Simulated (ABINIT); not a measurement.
## Ru: geometry relaxation (part 2 of 2)

Ru (P6₃/mmc, 2 atoms in the cell); Kohn-Sham DFT of a periodic cell, RPBE, JTH PAW PBE v2.0, no spin polarisation (ABINIT 10.8.3); cutoff 408.17 eV, 11×11×6 k-mesh, fermi-dirac of 0.05 eV. The structure derives from an entry of the Crystallography Open Database.

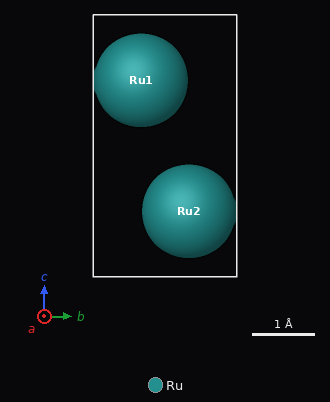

*The geometry at step 2 of the log (spheres-only view of the cell of the calculation, along the a axis; atoms are numbered from 1 in the order of the input).*

## What the program printed, continued
```
--- Iteration: ( 3/60) Internal Cycle: (1/1)
--------------------------------------------------------------------------------

---SELF-CONSISTENT-FIELD CONVERGENCE--------------------------------------------

--- !BeginCycle
iteration_state: {dtset: 1, itime: 3, icycle: 1, }
solver: {iscf: 17, nstep: 100, nline: 4, wfoptalg: 10, }
tolerances: {tolvrs: 1.00E-09, }
...

     iter   Etot(hartree)      deltaE(h)  residm     nres2
 ETOT  1  -191.19829098408    -1.912E+02 1.765E-06 1.802E-04
 ETOT  2  -191.19829057757     4.065E-07 1.065E-07 1.630E-05
 ETOT  3  -191.19829053495     4.262E-08 7.608E-08 5.762E-07
 ETOT  4  -191.19829053554    -5.920E-10 2.565E-08 5.029E-08
 ETOT  5  -191.19829053555    -6.708E-12 1.538E-08 1.392E-09
 ETOT  6  -191.19829053556    -1.228E-11 1.302E-08 3.489E-10

 At SCF step    6       nres2   =  3.49E-10 < tolvrs=  1.00E-09 =>converged.

 Cartesian components of stress tensor (hartree/bohr^3)
  sigma(1 1)= -3.38973448E-04  sigma(3 2)=  0.00000000E+00
  sigma(2 2)= -3.38973453E-04  sigma(3 1)=  0.00000000E+00
  sigma(3 3)= -3.41744855E-04  sigma(2 1)=  6.94014207E-13

--- !ResultsGS
iteration_state: {dtset: 1, itime: 3, icycle: 1, }
comment   : Summary of ground state results
lattice_vectors:
- [  5.1060589,   0.0000000,   0.0000000, ]
- [ -2.5530294,   4.4219767,   0.0000000, ]
- [  0.0000000,   0.0000000,   8.0823571, ]
lattice_lengths: [   5.10606,    5.10606,    8.08236, ]
lattice_angles: [ 90.000,  90.000, 120.000, ] # degrees, (23, 13, 12)
lattice_volume:   1.8249052E+02
convergence: {deltae: -1.228E-11, res2:  3.489E-10, residm:  1.302E-08, diffor: null, }
etotal    :  -1.91198291E+02
entropy   :   0.00000000E+00
fermie    :   5.32665711E-01
cartesian_stress_tensor: # hartree/bohr^3
- [ -3.38973448E-04,   6.94014207E-13,   0.00000000E+00, ]
- [  6.94014207E-13,  -3.38973453E-04,   0.00000000E+00, ]
- [  0.00000000E+00,   0.00000000E+00,  -3.41744855E-04, ]
pressure_GPa:   1.0000E+01
xred      :
- [  6.6667E-01,   3.3333E-01,   7.5000E-01, Ru]
- [  3.3333E-01,   6.6667E-01,   2.5000E-01, Ru]
cartesian_forces: # hartree/bohr
- [ -0.00000000E+00,  -0.00000000E+00,  -0.00000000E+00, ]
- [ -0.00000000E+00,  -0.00000000E+00,  -0.00000000E+00, ]
force_length_stats: {min:   0.00000000E+00, max:   0.00000000E+00, mean:   0.00000000E+00, }
...

 Integrated electronic density in atomic spheres:
 ------------------------------------------------
 Atom  Sphere_radius  Integrated_density
    1        2.21047         13.71399916
    2        2.21047         13.71399916

---OUTPUT-----------------------------------------------------------------------

 Cartesian coordinates (xcart) [bohr]
  2.55302942843306E+00  1.47399222781979E+00  6.06176779408429E+00
 -3.32869240025809E-11  2.94798445563958E+00  2.02058926469476E+00
 Reduced coordinates (xred)
  6.66666666666666E-01  3.33333333333333E-01  7.50000000000000E-01
  3.33333333333333E-01  6.66666666666666E-01  2.50000000000000E-01
 Cartesian forces (fcart) [Ha/bohr]; max,rms= 0.00000E+00 0.00000E+00 (free atoms)
 -0.00000000000000E+00 -0.00000000000000E+00 -0.00000000000000E+00
 -0.00000000000000E+00 -0.00000000000000E+00 -0.00000000000000E+00
 Gradient of E wrt nuclear positions in reduced coordinates (gred)
  0.00000000000000E+00 -0.00000000000000E+00  0.00000000000000E+00
  0.00000000000000E+00 -0.00000000000000E+00  0.00000000000000E+00
 Scale of Primitive Cell (acell) [bohr]
  5.10605885689942E+00  5.10605885706809E+00  8.08235705877905E+00
 Real space primitive translations (rprimd) [bohr]
  5.10605885689942E+00  0.00000000000000E+00  0.00000000000000E+00
 -2.55302942849964E+00  4.42197668345936E+00  0.00000000000000E+00
  0.00000000000000E+00  0.00000000000000E+00  8.08235705877905E+00
 Unitary Cell Volume (ucvol) [Bohr^3]=  1.82490515264729E+02
 Angles (23,13,12)= [degrees]
  9.00000000000000E+01  9.00000000000000E+01  1.19999999999554E+02
 Lengths [Bohr]
  5.10605885689942E+00  5.10605885706809E+00  8.08235705877905E+00
 Stress tensor in cartesian coordinates (strten) [Ha/bohr^3]
 -3.38973448406825E-04  6.94014207135932E-13  0.00000000000000E+00
  6.94014207135932E-13 -3.38973453019746E-04  0.00000000000000E+00
  0.00000000000000E+00  0.00000000000000E+00 -3.41744855073309E-04
 Total energy (etotal) [Ha]= -1.91198290535561E+02

 Difference of energy with previous step (new-old):
           Absolute (Ha)=-9.45333E-06
           Relative     =-4.94425E-08

--- Iteration: ( 4/60) Internal Cycle: (1/1)
--------------------------------------------------------------------------------

---SELF-CONSISTENT-FIELD CONVERGENCE--------------------------------------------

--- !BeginCycle
iteration_state: {dtset: 1, itime: 4, icycle: 1, }
solver: {iscf: 17, nstep: 100, nline: 4, wfoptalg: 10, }
tolerances: {tolvrs: 1.00E-09, }
...

     iter   Etot(hartree)      deltaE(h)  residm     nres2
 ETOT  1  -191.19829180022    -1.912E+02 6.689E-07 7.684E-05
 ETOT  2  -191.19829158156     2.187E-07 9.164E-09 1.605E-06
 ETOT  3  -191.19829157650     5.055E-09 1.809E-09 7.515E-08
 ETOT  4  -191.19829157639     1.106E-10 9.166E-10 7.409E-09
 ETOT  5  -191.19829157638     1.342E-11 1.337E-10 2.559E-10

 At SCF step    5       nres2   =  2.56E-10 < tolvrs=  1.00E-09 =>converged.

 Cartesian components of stress tensor (hartree/bohr^3)
  sigma(1 1)= -3.39521411E-04  sigma(3 2)=  0.00000000E+00
  sigma(2 2)= -3.39521415E-04  sigma(3 1)=  0.00000000E+00
  sigma(3 3)= -3.39920100E-04  sigma(2 1)=  6.93991357E-13

--- !ResultsGS
iteration_state: {dtset: 1, itime: 4, icycle: 1, }
comment   : Summary of ground state results
lattice_vectors:
- [  5.1058277,   0.0000000,   0.0000000, ]
- [ -2.5529138,   4.4217765,   0.0000000, ]
- [  0.0000000,   0.0000000,   8.0832207, ]
lattice_lengths: [   5.10583,    5.10583,    8.08322, ]
lattice_angles: [ 90.000,  90.000, 120.000, ] # degrees, (23, 13, 12)
lattice_volume:   1.8249349E+02
convergence: {deltae:  1.342E-11, res2:  2.559E-10, residm:  1.337E-10, diffor: null, }
etotal    :  -1.91198292E+02
entropy   :   0.00000000E+00
fermie    :   5.32651735E-01
cartesian_stress_tensor: # hartree/bohr^3
- [ -3.39521411E-04,   6.93991357E-13,   0.00000000E+00, ]
- [  6.93991357E-13,  -3.39521415E-04,   0.00000000E+00, ]
- [  0.00000000E+00,   0.00000000E+00,  -3.39920100E-04, ]
pressure_GPa:   9.9930E+00
xred      :
- [  6.6667E-01,   3.3333E-01,   7.5000E-01, Ru]
- [  3.3333E-01,   6.6667E-01,   2.5000E-01, Ru]
cartesian_forces: # hartree/bohr
- [ -4.21893629E-28,  -4.87160801E-28,  -5.58874883E-22, ]
- [  4.21893629E-28,   4.87160801E-28,   5.58874883E-22, ]
force_length_stats: {min:   5.58874883E-22, max:   5.58874883E-22, mean:   5.58874883E-22, }
...

 Integrated electronic density in atomic spheres:
 ------------------------------------------------
 Atom  Sphere_radius  Integrated_density
    1        2.21047         13.71401349
    2        2.21047         13.71401349

---OUTPUT-----------------------------------------------------------------------

 Cartesian coordinates (xcart) [bohr]
  2.55291384965693E+00  1.47392549838227E+00  6.06241556215906E+00
 -3.32851476158005E-11  2.94785099676455E+00  2.02080518738635E+00
 Reduced coordinates (xred)
  6.66666666666666E-01  3.33333333333333E-01  7.50000000000000E-01
  3.33333333333333E-01  6.66666666666666E-01  2.50000000000000E-01
 Cartesian forces (fcart) [Ha/bohr]; max,rms= 5.58875E-22 3.22667E-22 (free atoms)
 -4.21893629273651E-28 -4.87160800847544E-28 -5.58874883167949E-22
  4.21893629273651E-28  4.87160800847544E-28  5.58874883167949E-22
 Gradient of E wrt nuclear positions in reduced coordinates (gred)
  2.15411617852351E-27  1.07705808926175E-27  4.51750905202293E-21
 -2.15411617852351E-27 -1.07705808926175E-27 -4.51750905202293E-21
 Scale of Primitive Cell (acell) [bohr]
  5.10582769934716E+00  5.10582769951582E+00  8.08322074954541E+00
 Real space primitive translations (rprimd) [bohr]
  5.10582769934716E+00  0.00000000000000E+00  0.00000000000000E+00
 -2.55291384972351E+00  4.42177649514682E+00  0.00000000000000E+00
  0.00000000000000E+00  0.00000000000000E+00  8.08322074954541E+00
 Unitary Cell Volume (ucvol) [Bohr^3]=  1.82493491898128E+02
 Angles (23,13,12)= [degrees]
  9.00000000000000E+01  9.00000000000000E+01  1.19999999999554E+02
 Lengths [Bohr]
  5.10582769934716E+00  5.10582769951582E+00  8.08322074954541E+00
 Stress tensor in cartesian coordinates (strten) [Ha/bohr^3]
 -3.39521410662749E-04  6.93991356609676E-13  0.00000000000000E+00
  6.93991356609676E-13 -3.39521415275441E-04  0.00000000000000E+00
  0.00000000000000E+00  0.00000000000000E+00 -3.39920099839019E-04
 Total energy (etotal) [Ha]= -1.91198291576380E+02

 Difference of energy with previous step (new-old):
           Absolute (Ha)=-1.04082E-06
           Relative     =-5.44366E-09

 At Broyd/MD step   4, gradients are converged :
  max grad (force/stress) = 3.7169E-05 < tolmxf= 5.0000E-05 ha/bohr (free atoms)

================================================================================

 ----iterations are completed or convergence reached----

 Mean square residual over all n,k,spin=   54.008E-14; max=  13.370E-11
 reduced coordinates (array xred) for    2 atoms
       0.666666666667      0.333333333333      0.750000000000
       0.333333333333      0.666666666667      0.250000000000
 rms dE/dt=  2.6082E-21; max dE/dt=  4.5175E-21; dE/dt below (all hartree)
    1       0.000000000000      0.000000000000      0.000000000000
    2      -0.000000000000     -0.000000000000     -0.000000000000

 cartesian coordinates (angstrom) at end:
    1      1.35094382972060     0.77996778378361     3.20809215634186
    2     -0.00000000001761     1.55993556756721     1.06936405211395

 cartesian forces (hartree/bohr) at end:
    1     -0.00000000000000    -0.00000000000000    -0.00000000000000
    2      0.00000000000000     0.00000000000000     0.00000000000000
 frms,max,avg= 3.2266656E-22 5.5887488E-22   0.000E+00  0.000E+00  0.000E+00 h/b

 cartesian forces (eV/Angstrom) at end:
    1     -0.00000000000000    -0.00000000000000    -0.00000000000000
    2      0.00000000000000     0.00000000000000     0.00000000000000
 frms,max,avg= 1.6592182E-20 2.8738502E-20   0.000E+00  0.000E+00  0.000E+00 e/A
 length scales=  5.105827699347  5.105827699516  8.083220749545 bohr
              =  2.701887659459  2.701887659548  4.277456208456 angstroms
 Fermi (or HOMO) energy (hartree) =   0.53265   Average Vxc (hartree)=  -0.48678
 Eigenvalues (hartree) for nkpt=  64  k points:
 kpt#   1, nband= 20, wtk=  0.00138, kpt=  0.0000  0.0000  0.0000 (reduced coord)
  -2.15355   -2.14592   -1.06961   -1.03486   -1.03486   -1.02853   -1.02853   -1.02700
   0.24100    0.30565    0.43897    0.43897    0.44535    0.46420    0.46420    0.48370
   0.48370    0.57845    0.57845    0.58560
      occupation numbers for kpt#   1
   2.00000    2.00000    2.00000    2.00000    2.00000    2.00000    2.00000    2.00000
   2.00000    2.00000    2.00000    2.00000    2.00000    2.00000    2.00000    2.00000
   2.00000    0.00000    0.00000    0.00000
 prteigrs : prtvol=0 or 1, do not print more k-points.

 Fermi (or HOMO) energy (eV) =  14.49419   Average Vxc (eV)= -13.24604
 Eigenvalues (   eV  ) for nkpt=  64  k points:
 kpt#   1, nband= 20, wtk=  0.00138, kpt=  0.0000  0.0000  0.0000 (reduced coord)
 -58.60120  -58.39336  -29.10558  -28.16004  -28.16004  -27.98772  -27.98772  -27.94599
   6.55800    8.31724   11.94504   11.94504   12.11863   12.63141   12.63141   13.16223
  13.16223   15.74032   15.74032   15.93494
 prteigrs : prtvol=0 or 1, do not print more k-points.

--- !EnergyTerms
iteration_state     : {dtset: 1, itime: 4, icycle: 1, }
comment             : Components of total free energy in Hartree
kinetic             :  2.30223177778647E+01
hartree             :  2.74964598225799E+01
xc                  : -7.80420129814773E+00
Ewald energy        : -1.64207886223426E+02
psp_core            :  1.12780973132823E+01
local_psp           : -9.43023505746390E+01
PAW spherical_terms :  1.33198840720517E+01
internal            : -1.91197679110434E+02
'-kT*entropy'       : -6.07768528581515E-04
total_energy        : -1.91198286878962E+02
total_energy_eV     : -5.20277043383333E+03
...

--- !EnergyTermsDC
iteration_state     : {dtset: 1, itime: 4, icycle: 1, }
comment             : '"Double-counting" decomposition of free energy'
band_energy         : -1.44638966854010E+01
Ewald energy        : -1.64207886223426E+02
psp_core            :  1.12780973132823E+01
xc_dc               : -2.51241313072631E+01
PAW spherical_terms :  1.32013309495629E+00
internal            : -1.91197683807851E+02
'-kT*entropy'       : -6.07768528581515E-04
total_energy_dc     : -1.91198291576380E+02
total_energy_dc_eV  : -5.20277056165657E+03
...

--- !EnergyTermsWithPAWCore
iteration_state     : {dtset: 1, itime: 4, icycle: 1, }
comment             : 'Components of total free energy, including PAW core contributions'
Total energy        : -9.06271697752965E+03
Total energy DC     : -9.06271698222707E+03
Total energy (eV)   : -2.46609092113569E+05
Total energy DC (eV): -2.46609092241392E+05
...

 Cartesian components of stress tensor (hartree/bohr^3)
  sigma(1 1)= -3.39521411E-04  sigma(3 2)=  0.00000000E+00
  sigma(2 2)= -3.39521415E-04  sigma(3 1)=  0.00000000E+00
  sigma(3 3)= -3.39920100E-04  sigma(2 1)=  6.93991357E-13

-Cartesian components of stress tensor (GPa)         [Pressure=  9.9930E+00 GPa]
- sigma(1 1)= -9.98906477E+00  sigma(3 2)=  0.00000000E+00
- sigma(2 2)= -9.98906491E+00  sigma(3 1)=  0.00000000E+00
- sigma(3 3)= -1.00007946E+01  sigma(2 1)=  2.04179306E-08

== END DATASET(S) ==============================================================
================================================================================

 -outvars: echo values of variables after computation  --------
            acell      5.1058276993E+00  5.1058276995E+00  8.0832207495E+00 Bohr
           etotal     -1.9119829158E+02
            fcart     -4.2189362927E-28 -4.8716080085E-28 -5.5887488317E-22
                       4.2189362927E-28  4.8716080085E-28  5.5887488317E-22
            rprim      1.0000000000E+00  0.0000000000E+00  0.0000000000E+00
                      -4.9999999999E-01  8.6602540379E-01  0.0000000000E+00
                       0.0000000000E+00  0.0000000000E+00  1.0000000000E+00
           strten     -3.3952141066E-04 -3.3952141528E-04 -3.3992009984E-04
                       0.0000000000E+00  0.0000000000E+00  6.9399135661E-13
           xangst      1.3509438297E+00  7.7996778378E-01  3.2080921563E+00
                      -1.7613741568E-11  1.5599355676E+00  1.0693640521E+00
             xred      6.6666666667E-01  3.3333333333E-01  7.5000000000E-01
                       3.3333333333E-01  6.6666666667E-01  2.5000000000E-01
 Calculation completed.
```

## Trajectory as extended XYZ (Å, eV, eV/Å), 4 frames, from step=0 to step=3
```
2
Lattice="2.7058 0.0000 0.0000 -1.3529 2.3433 0.0000 0.0000 0.0000 4.2819" Properties=species:S:1:pos:R:3:forces:R:3 step=0 energy=-5202.77676
Ru    1.3529    0.7811    3.2114    0.0000   0.0000   0.0000
Ru    0.0000    1.5622    1.0705    0.0000   0.0000   0.0000
2
Lattice="2.7020 0.0000 0.0000 -1.3510 2.3400 0.0000 0.0000 0.0000 4.2764" Properties=species:S:1:pos:R:3:forces:R:3 step=1 energy=-5202.77028
Ru    1.3510    0.7800    3.2073    0.0000   0.0000   0.0000
Ru    0.0000    1.5600    1.0691    0.0000   0.0000   0.0000
2
Lattice="2.7020 0.0000 0.0000 -1.3510 2.3400 0.0000 0.0000 0.0000 4.2770" Properties=species:S:1:pos:R:3:forces:R:3 step=2 energy=-5202.77053
Ru    1.3510    0.7800    3.2077    0.0000   0.0000   0.0000
Ru    0.0000    1.5600    1.0693    0.0000   0.0000   0.0000
2
Lattice="2.7019 0.0000 0.0000 -1.3509 2.3399 0.0000 0.0000 0.0000 4.2775" Properties=species:S:1:pos:R:3:forces:R:3 step=3 energy=-5202.77056
Ru    1.3509    0.7800    3.2081    0.0000   0.0000   0.0000
Ru    0.0000    1.5599    1.0694    0.0000   0.0000   0.0000
```

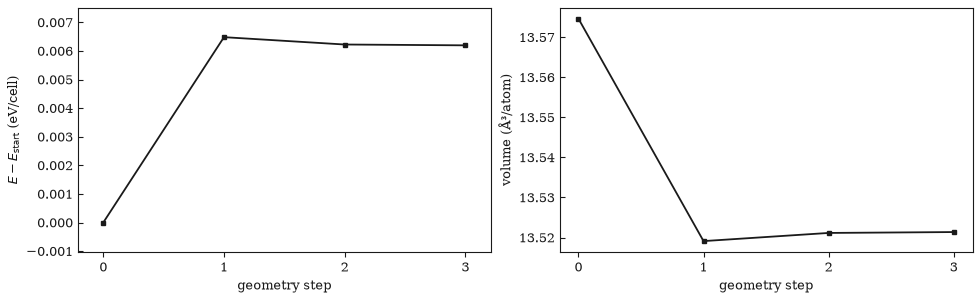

*Progress of the relaxation, step by step (steps are counted from 0).*

Over 3 geometry steps the energy rises by 6.2 meV per cell of the calculation. All forces vanish by symmetry, so only the cell relaxes. No atom moves by more than 0.005 Å relative to the cell. 

This output came from the following input.

## The input
```
# Pseudopotentials
pp_dirpath "./"
pseudos "Ru.GGA_PBE-JTH.xml"

# Structure
acell 5.113220948 5.1132209481 8.091618293
rprim
     1.0000000000     0.0000000000     0.0000000000
    -0.5000000000     0.8660254038     0.0000000000
     0.0000000000     0.0000000000     1.0000000000
ntypat 1
znucl 44
natom 2
typat 1 1
xred
     0.6666666667     0.3333333333     0.7500000000
     0.3333333333     0.6666666667     0.2500000000
chkprim 0
chksymtnons 0
tolsym 1.0e-6

# Plane-wave basis
ecut 408.170794 eV
pawecutdg 30.0
pawxcdev 0

# k points
kptopt 1
ngkpt 11 11 6
nshiftk 1
shiftk 0.0 0.0 0.0

# Exchange and correlation
ixc 15

# Bands and occupations
nband 20
occopt 3
tsmear 0.05 eV

# SCF cycle
nstep 100
tolvrs 1.0e-9

# Output
iomode 3
prtwf 0
prtden 0
prteig 0
prtebands 0
enunit 2

# Relaxation
ionmov 2
ntime 60
tolmxf 5.0e-5
optcell 2
dilatmx 1.08
ecutsm 0.5
strtarget 3*-3.398931e-04 3*0.0
```

Run as:
```bash
abinit run.abi > log 2>&1
```

## Key numbers

- outcome: converged
- space group (tolerance 0.01 Å): P6₃/mmc (194)
- electrons treated: 32
- free energy: −5202.7706 eV
- Fermi energy: 14.494 eV
- gap on the k-point mesh: none (metallic)
- pressure: 9.99 GPa
- final volume: 27.04 Å³
- largest force (length of the vector) at the end: under 0.001 eV/Å
- final cell: a = 2.702 Å, b = 2.702 Å, c = 4.277 Å, α = 90.00°, β = 90.00°, γ = 120.00°
- hardware: 1 thread of Arm Neoverse V2, 24 GiB of memory available, shared host

## Remarks

The cell is under a pressure of 10.0 GPa at this level, so it is not at its volume of zero pressure.
